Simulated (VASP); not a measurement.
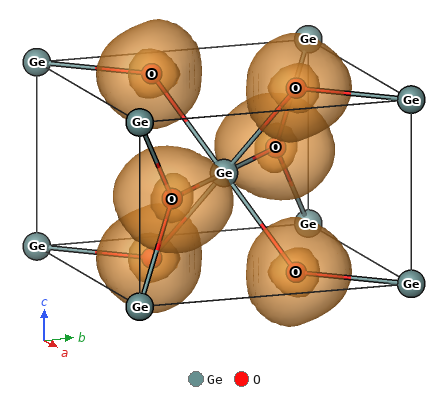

Figure. GeO2. Isosurface of the ELF at 0.7 (orange), seen slightly off an axis. Only the valence region is drawn (cores and ρ < 0.01 e/Å³ removed). Sticks mark near contacts.

Space group P4₂/mnm; not relaxed (largest force 0.3 eV/Å); computed pressure about 15 GPa in this cell.

All numbers below come from VASP, VASP Kohn-Sham DFT of a periodic cell, PBE, VASP PAW PBE potentials, recommended.

In a PAW calculation such maps are meaningful between the atoms, not at the nuclei.

### Where are the electrons localised?

The ELF exceeds this value in four regions wrapped around O (the valence shell of each), counted in one cell of 6 atoms. Regions shared between cells count once. Profiles from the grid: Ge–O (1.87 Å): the ELF peaks at about 0.85 in the valence shell of O, 0.6 Å from its nucleus, and is about 0.55 at the midpoint. Ge–O (1.91 Å): the ELF peaks at about 0.85 in the valence shell of O, 0.6 Å from its nucleus, and is about 0.50 at the midpoint.

Run time: the PBE single point behind this (6 atoms in its input) took 38 s of wall time on one MPI rank of Intel Xeon 6975P-C (Granite Rapids). The command was `mpirun -np 1 vasp_std > vasp.out`. The host was shared with other jobs, which can slow a run.
